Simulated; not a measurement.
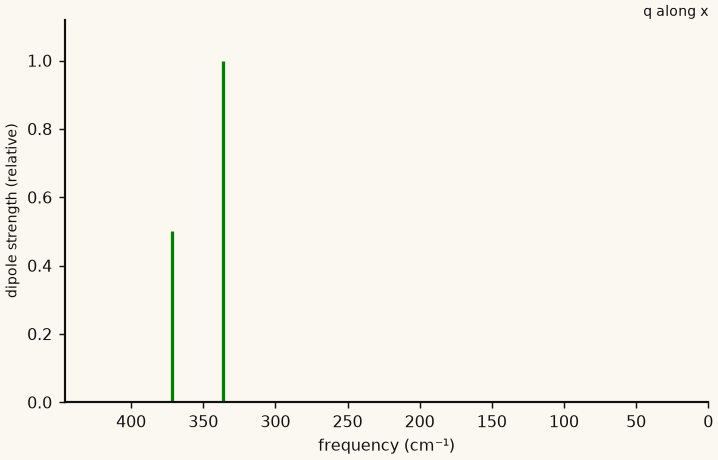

The figure shows the polar optical modes, transverse and longitudinal, approaching the zone centre along x. The spectrum is scaled to its strongest line.

Computed with an electronic-structure code: optical phonons of an insulator on the approach to the zone centre along x, y and z with the field of polar modes, imaginary frequencies are negative; plane waves with PAW datasets. Level: PBE, no spin polarisation.

Question: For which of these solids was it computed?
A. GaP, F-43m (No. 216), 21.3 Å³/atom
B. HfO₂, Fm-3m (No. 225), 11.0 Å³/atom
C. BN, F-43m (No. 216), 6.1 Å³/atom

Answer: A, GaP: strongest line at 336.4, highest clear line at 371.4 cm⁻¹. The others give: HfO₂, strongest line at 216.0, highest clear line at 603.3 cm⁻¹; BN, strongest line at 1001.5, highest clear line at 1238.2 cm⁻¹.

For GaP, limits of the calculation: response not fully shown to be converged on the k mesh.

Cost: 3 timed runs behind this (PBE phonon) took 13 to 50 s of wall time each, on one thread of Intel Xeon Platinum 8259CL (Skylake/Cascade Lake) or Intel Xeon Platinum 8488C (Sapphire Rapids). The hosts were shared, and the program was a development build.
